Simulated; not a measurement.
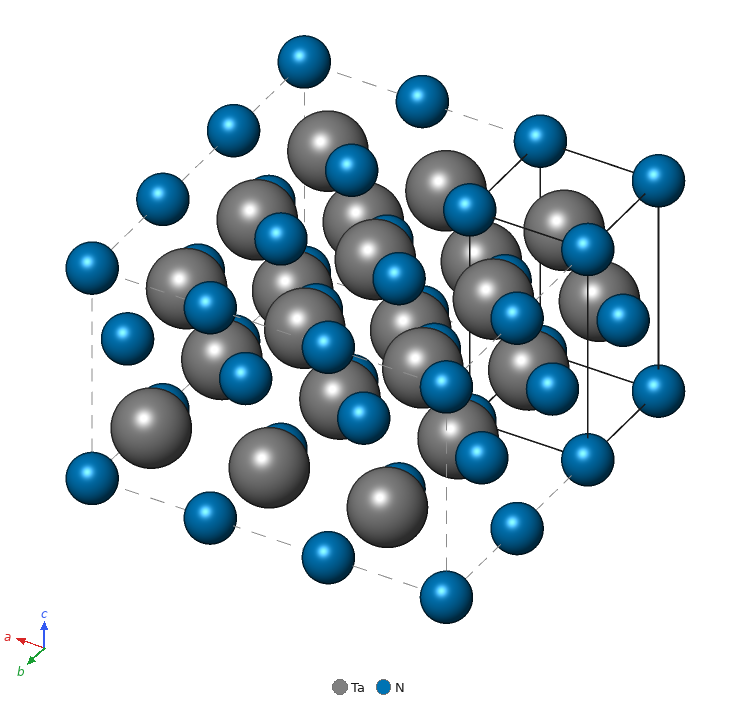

The image is a spheres-only drawing of a crystal, viewed from a general direction. The solid box is one conventional unit cell, and 3×3×1 cells are shown. Cell: a = 2.883 Å, b = 2.938 Å, c = 5.394 Å, α = 90.00°, β = 90.00°, γ = 90.00°.

Characterise what is shown.

It has the composition TaN. Its lattice is base-centred orthorhombic, its space group Amm2 (No. 38). One cell contains 2 Ta, 2 N, 4 atoms in all.

It derives from a structure as deposited in the Crystallography Open Database. The cell was then strained or its atoms displaced on purpose. A calculation with the program used it as input.

At this level of theory the cell isn't at rest (stretched, at -12 GPa), so its distances can differ from those at equilibrium, the more so the softer the solid.

The PBE single point behind this (2 atoms in its input) needed 5.9 s of wall time on one thread of AMD EPYC 9R45 (Zen 5), with a peak memory of 0.62 GiB. The host was shared, so the time is rough. The program was a development build.
